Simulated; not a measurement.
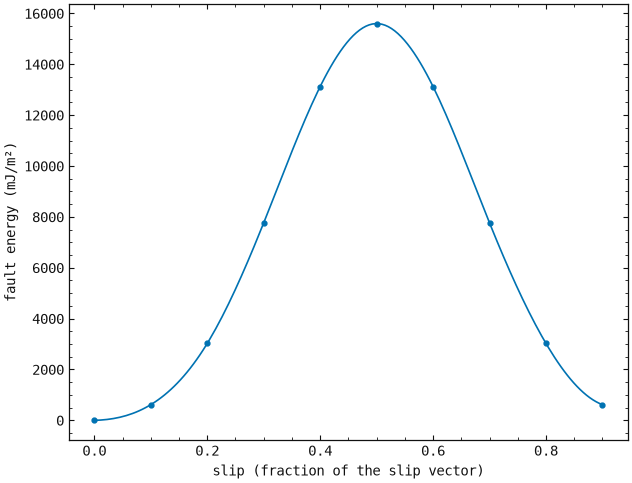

Fault energy against slip for Pt, space group Fm-3m (No. 225).

The points at slip 0.6, 0.7, 0.8 and 0.9 follow from computed ones by symmetry.

The highest fault energy among the points, a lower bound to the barrier to rigid slip along this vector, is 15600 mJ/m² at slip 0.5; no local minimum, hence no metastable fault, shows among the points. The spacing at cut is 1.38 Å.

Computed with an electronic-structure code: rigid slide of a crystal across a plane by tilting cell vector c, one fault a cell, unrelaxed, by plane-wave density functional theory with PAW datasets, free energies less that of the undisturbed cell; scalar-relativistic. Level: PBEsol, no spin polarisation.

wave cutoff 420 eV; k mesh 12×17×5; occupations Gaussian; smearing width 0.15 eV; k shift (0, 0, 0) (mesh steps); start as given; height of the cut 0 (fraction of cell vector c); slip vector (1, 0) (multiples of cell vectors a and b).

The given structure:
```
CELL_PARAMETERS angstrom
3.91580 0.00000 0.00000
0.00000 1.95790 -1.95790
0.00000 7.83160 7.83160
ATOMIC_POSITIONS crystal
Pt 0.00000 0.00000 0.93750
Pt 0.50000 0.50000 0.06250
Pt 0.00000 0.00000 0.18750
Pt 0.50000 0.50000 0.31250
Pt 0.00000 0.00000 0.43750
Pt 0.50000 0.50000 0.56250
Pt 0.00000 0.00000 0.68750
Pt 0.50000 0.50000 0.81250
```

Limits of the calculation: reference crystal is not relaxed.

Timing: 6 of the runs behind this (PBEsol single point; inputs of 8 atoms) needed 41 to 78 s of wall time each (median 47 s), on 2 threads of Intel Xeon Platinum 8375C (Ice Lake). Launch command: `dft run input.yaml --threads 2 --pin off --max-ram 5120MiB --backend cpu --events-out ev --progress --plain --runs-dir out`. The hosts were shared, so the times are rough. The program was a development build.
